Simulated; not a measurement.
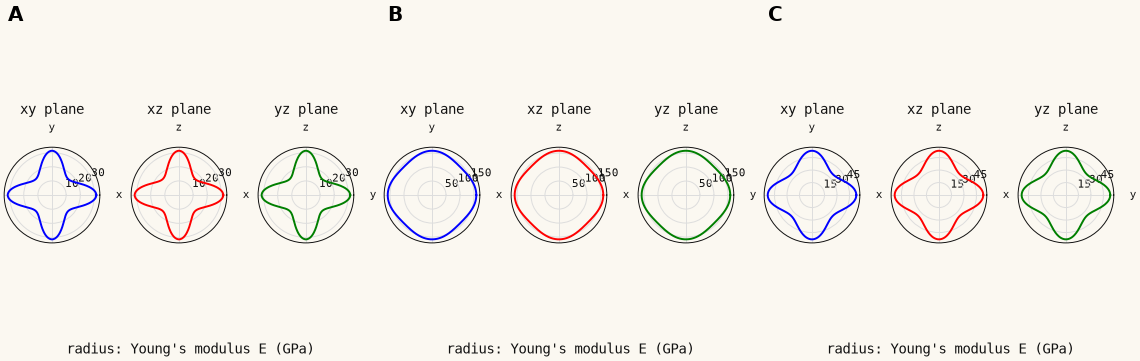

Each panel shows the Young's modulus as a function of direction in the xy, xz and yz planes for one of these solids: KBr, Fm-3m (No. 225), 35.9 Å³/atom; NaCl, Fm-3m (No. 225), 21.8 Å³/atom; SrO, Fm-3m (No. 225), 16.9 Å³/atom.

How it was computed, with an electronic-structure code: all-electron LAPW DFT, no spin polarisation; elastic constants in Voigt order on the axes of the given cell. Level: PBEsol.

Question: Which panel belongs to which solid?

Answer: A is KBr (E along x, y, z: 31.3, 31.3, 31.3 GPa); B is SrO (E along x, y, z: 158, 158, 158 GPa); C is NaCl (E along x, y, z: 53.2, 53.2, 53.2 GPa).

Run times: 3 timed runs behind this (PBEsol elastic-constant) needed 12 to 19 s of wall time each, on one thread of Arm Neoverse V2 or Intel Xeon 6975P-C (Granite Rapids). Shared hosts; development build.
